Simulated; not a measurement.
# What a change does: single-point calculation on TiSi₂

System: TiSi₂ (Cmcm, 6 atoms in the cell).
Method of run 1: DFT PBEsol, scalar-relativistic, plane waves, PAW, no spin polarisation.

The structure derives from a Materials Project entry. Text and figures count atoms from 1; the logs count them from 0 in places.

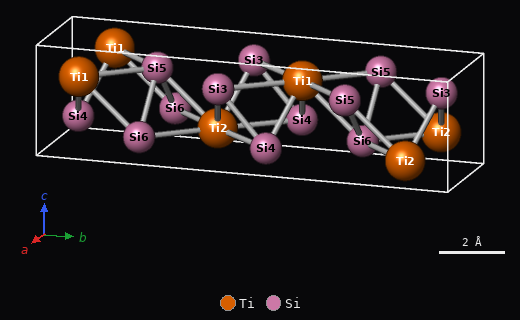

Figure 1. The structure as given in the input (ball-and-stick view of the cell 2 times as large as that of the calculation, set on its symmetry axes, seen slightly off an axis; atoms are numbered from 1 in the order of the input). Near neighbours in the crystal (not all of them lie inside the picture): Ti has 10 Si at 2.58 to 2.81 Å; Si has 2 Si at 2.38 Å and 6 Ti at 2.58 to 2.81 Å; Si has 4 Si at 2.51 Å and 4 Ti at 2.66 to 2.67 Å.

The input, run 1:
```yaml
crystal:
  lattice:
    - [1.765105025, -6.759281535, 0.0]
    - [1.765105025, 6.759281535, 0.0]
    - [0.0, 0.0, 3.56517397]
  atoms:
    - { symbol: Ti, position: [0.89688192, 0.10311808, 0.75] }
    - { symbol: Ti, position: [0.10311808, 0.89688192, 0.25] }
    - { symbol: Si, position: [0.55825145, 0.44174855, 0.75] }
    - { symbol: Si, position: [0.44174855, 0.55825145, 0.25] }
    - { symbol: Si, position: [0.24968518, 0.75031482, 0.75] }
    - { symbol: Si, position: [0.75031482, 0.24968518, 0.25] }
basis:
  ecutwfc: 420
kpoints:
  mp_grid: { grid: [10, 10, 10] }
hamiltonian:
  xc: pbesol
scf:
  occupations: { method: gaussian, width: 0.1 }
output:
  forces: true
  stress: true
  eigenvalues: true
  populations: true
```

Command:
```bash
dft run input.yaml --threads 1 --pin off --max-ram 2560MiB --backend cpu --events-out ev --progress --plain --runs-dir out
```

Hardware: 1 thread of Intel Xeon @ 2.50GHz (Skylake/Cascade Lake), 192 GiB of memory available, shared host.

Output, shortened to warnings, some set-up lines, iterations and results (run 1):
```
Basis set: ecut = 420 eV, 1669 PW (Γ), exchange–correlation on 96×96×48 points (8 copies of the dense FFT grid, shifted against one another)
Symmetry: 8 space group operations
k-points: 186 of 1000
Initial density: superposition of atomic densities (neutral atoms: chi_scale 0, normalization atom), corrected by the library's trained network
[...]
SCF iter   1: F=—  HF=-7437.795085 eV  |F-HF|=—  |Δ(HF+E_count)|=         —  Δρ=5.06e-3  dr2=4.04e-2  ethr=1.77e-3  ⟨swp⟩=6.0  Hψ=23976  notcnv=0
SCF iter   2: F=—  HF=-7437.789955 eV  |F-HF|=—  |Δ(HF+E_count)|=   5.13e-3  Δρ=2.71e-3  dr2=1.21e-2  ethr=1.01e-4  ⟨swp⟩=1.0  Hψ=6328  notcnv=0
SCF iter   3: F=—  HF=-7437.787896 eV  |F-HF|=—  |Δ(HF+E_count)|=   2.06e-3  Δρ=3.57e-4  dr2=3.59e-4  ethr=3.03e-5  ⟨swp⟩=2.5  Hψ=6335  notcnv=0
SCF iter   4: F=—  HF=-7437.787833 eV  |F-HF|=—  |Δ(HF+E_count)|=   6.34e-5  Δρ=1.24e-4  dr2=2.32e-5  ethr=8.99e-7  ⟨swp⟩=2.1  Hψ=5861  notcnv=0
SCF iter   5: F=—  HF=-7437.787894 eV  |F-HF|=—  |Δ(HF+E_count)|=   6.14e-5  Δρ=3.11e-5  dr2=1.65e-6  ethr=5.81e-8  ⟨swp⟩=2.1  Hψ=6184  notcnv=0
SCF iter   6: F=-7437.787894 eV  HF=-7437.787894 eV  |F-HF|=2.61e-8  |Δ(HF+E_count)|=   2.27e-7  Δρ=7.02e-6  dr2=4.96e-8  ethr=2.50e-10  ⟨swp⟩=7.4  Hψ=23006  notcnv=0
SCF 1 converged in 6 iterations: F = -7437.787894 eV  dr2 = 4.96e-8
SCF converged after 6 iterations
Free energy (F): -7437.787894 eV
Harris-Foulkes:  -7437.787894 eV  (|F-HF|=2.61e-8)
Internal energy: -7437.780737 eV  (E = F + TS)
E sigma→0 (E₀):  -7437.784316 eV
Entropy (-TS):   -0.007156 eV (-1.193 meV/atom)
Fermi energy:    12.861054 eV
--- Per-component energies (eV) ---
  E_band       = -224.499034
  E_kinetic    = 720.163597
  E_local      = -2071.813782  (includes V_loc(G=0)·N_el)
  E_nonlocal   = 121.487969
  E_hartree    = 899.537554
  E_xc         = -420.316446
  E_vxc        = -441.160264  (∫ρ·V_xc dr)
  E_paw        = -4041.426963  (= ΣΔE_a)
  E_vpaw       = -352.251204  (= ΣTr[D̂ρ^β])
  E_aug_tail   = 0.000267  (compensation charges beyond the density's cutoff)
  E_ewald      = -2645.817945
  E_core_change = 0.405011  (= ΣΔE_core)
  E_smearing   = -0.007156  (= −TS)
  E_closure    = -0.000000  (closes the sum)
  Σ components = -7437.787894   (vs F -7437.787894, Δ=0.00e0)
--- Forces (eV/Å), atoms counted from 1 ---
  atom   1  Ti     0.00000000    -0.00603731     0.00000000
  atom   2  Ti     0.00000000     0.00603731     0.00000000
  atom   3  Si     0.00000000    -0.18914095     0.00000000
  atom   4  Si     0.00000000     0.18914095     0.00000000
  atom   5  Si     0.00000000    -0.00763291     0.00000000
  atom   6  Si     0.00000000     0.00763291     0.00000000
  max |Σ_I F_I| component: 0.00e0 eV/Å
--- Stress (GPa, compression-positive) ---
       -2.356618       0.000000       0.000000
        0.000000      -2.494038       0.000000
        0.000000       0.000000      -1.711252
  P = ⅓ Tr σ = -2.1873 GPa (-21.873 kbar)
--- Löwdin populations: 6 sites ---
  site symbol       q [e]
     0     Ti     11.6301
     1     Ti     11.6301
     2     Si      4.1251
     3     Si      4.1251
     4     Si      4.0380
     5     Si      4.0380
  spilling = 0.010344 (of n_electrons = 40.000000)
```

Run 2 used a changed input.

The two runs side by side:

```csv
quantity,run 1,run 2
outcome,converged,converged
free energy per atom (eV),−1239.6313,−1239.6303
"energy per atom, smearing taken to zero (eV)",−1239.6307,−1239.6294
gap on the mesh (eV),0.00,0.00
pressure (GPa),−2.19,−2.15
largest force (eV/Å),0.189,0.229
SCF iterations,6,6
irreducible k-points,186,52
plane waves at Γ,1669,1669
```

What was changed in the input?

The change (lines with − go, lines with + come):
```diff
-  mp_grid: { grid: [10, 10, 10] }
+  mp_grid: { grid: [6, 6, 6] }
-  populations: true
```

The free energy of run 2 is 1.1 meV per atom higher, which measures how much it depends on this numerical setting. The largest force goes from 0.189 to 0.229 eV/Å. The number of SCF iterations is the same. The irreducible k-points go from 186 to 52.

Output, shortened to warnings, some set-up lines, iterations and results (run 2):
```
Basis set: ecut = 420 eV, 1669 PW (Γ), exchange–correlation on 96×96×48 points (8 copies of the dense FFT grid, shifted against one another)
Symmetry: 8 space group operations
k-points: 52 of 216
Initial density: superposition of atomic densities (neutral atoms: chi_scale 0, normalization atom), corrected by the library's trained network
[...]
SCF iter   1: F=—  HF=-7437.788974 eV  |F-HF|=—  |Δ(HF+E_count)|=         —  Δρ=5.24e-3  dr2=4.25e-2  ethr=1.77e-3  ⟨swp⟩=6.2  Hψ=6732  notcnv=0
SCF iter   2: F=—  HF=-7437.783628 eV  |F-HF|=—  |Δ(HF+E_count)|=   5.35e-3  Δρ=2.74e-3  dr2=1.22e-2  ethr=1.06e-4  ⟨swp⟩=1.1  Hψ=1771  notcnv=0
SCF iter   3: F=—  HF=-7437.781592 eV  |F-HF|=—  |Δ(HF+E_count)|=   2.04e-3  Δρ=3.79e-4  dr2=4.15e-4  ethr=3.04e-5  ⟨swp⟩=2.4  Hψ=1755  notcnv=0
SCF iter   4: F=—  HF=-7437.781521 eV  |F-HF|=—  |Δ(HF+E_count)|=   7.12e-5  Δρ=1.27e-4  dr2=2.59e-5  ethr=1.04e-6  ⟨swp⟩=2.1  Hψ=1658  notcnv=0
SCF iter   5: F=—  HF=-7437.781583 eV  |F-HF|=—  |Δ(HF+E_count)|=   6.15e-5  Δρ=3.23e-5  dr2=1.66e-6  ethr=6.47e-8  ⟨swp⟩=2.1  Hψ=1718  notcnv=0
SCF iter   6: F=-7437.781582 eV  HF=-7437.781582 eV  |F-HF|=3.46e-8  |Δ(HF+E_count)|=   2.13e-7  Δρ=7.29e-6  dr2=6.02e-8  ethr=2.50e-10  ⟨swp⟩=7.2  Hψ=6482  notcnv=0
SCF 1 converged in 6 iterations: F = -7437.781582 eV  dr2 = 6.02e-8
SCF converged after 6 iterations
Free energy (F): -7437.781582 eV
Harris-Foulkes:  -7437.781582 eV  (|F-HF|=3.46e-8)
Internal energy: -7437.771580 eV  (E = F + TS)
E sigma→0 (E₀):  -7437.776581 eV
Entropy (-TS):   -0.010003 eV (-1.667 meV/atom)
Fermi energy:    12.872292 eV
--- Per-component energies (eV) ---
  E_band       = -224.407187
  E_kinetic    = 720.200449
  E_local      = -2071.945581  (includes V_loc(G=0)·N_el)
  E_nonlocal   = 121.518565
  E_hartree    = 899.628701
  E_xc         = -420.319996
  E_vxc        = -441.164539  (∫ρ·V_xc dr)
  E_paw        = -4041.441052  (= ΣΔE_a)
  E_vpaw       = -352.271747  (= ΣTr[D̂ρ^β])
  E_aug_tail   = 0.000267  (compensation charges beyond the density's cutoff)
  E_ewald      = -2645.817945
  E_core_change = 0.405011  (= ΣΔE_core)
  E_smearing   = -0.010003  (= −TS)
  E_closure    = 0.000000  (closes the sum)
  Σ components = -7437.781582   (vs F -7437.781582, Δ=0.00e0)
--- Forces (eV/Å), atoms counted from 1 ---
  atom   1  Ti     0.00000000    -0.03897853     0.00000000
  atom   2  Ti     0.00000000     0.03897853     0.00000000
  atom   3  Si     0.00000000    -0.22861064     0.00000000
  atom   4  Si     0.00000000     0.22861064     0.00000000
  atom   5  Si     0.00000000     0.04046886     0.00000000
  atom   6  Si     0.00000000    -0.04046886     0.00000000
  max |Σ_I F_I| component: 0.00e0 eV/Å
--- Stress (GPa, compression-positive) ---
       -2.083147       0.000000       0.000000
        0.000000      -2.440627       0.000000
        0.000000       0.000000      -1.920794
  P = ⅓ Tr σ = -2.1482 GPa (-21.482 kbar)
```
